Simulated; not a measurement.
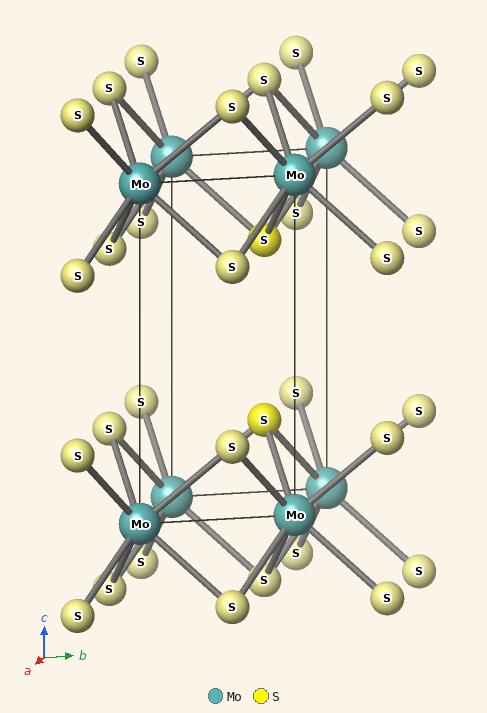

Shown here is a ball-and-stick view of the crystal, taken slightly off an axis. Lines trace the edges of the conventional unit cell. Atoms just outside the outline that bond to atoms inside are added, in fainter colours. Cell: a = 3.149 Å, b = 3.149 Å, c = 6.648 Å, α = 90.00°, β = 90.00°, γ = 120.00°.

It has the composition MoS2. It is primitive hexagonal, space group P-6m2 (No. 187). One cell contains 1 Mo, 2 S, 3 atoms in all. About every Mo there are six S in a trigonal prismatic arrangement at about 2.4 Å. The coordination shell of S holds three Mo in a trigonal pyramidal arrangement at about 2.4 Å. Some metal-metal contacts may not be counted. The contacts within bonding distance build MoS2 layers parallel to (001).

The cell started as a structure listed in the Materials Project, with elements exchanged, so it need not be a known form of the compound. The structure drawn was relaxed with DFT PBE+D3(BJ), scalar-relativistic, plane waves, PAW.

The PBE+D3(BJ) cell relaxation behind this (3 atoms in its input) took 20 s of wall time on one thread of Intel Xeon 6975P-C (Granite Rapids), with a peak memory of 0.44 GiB. The host was shared, so the time is rough. The program was a development build.
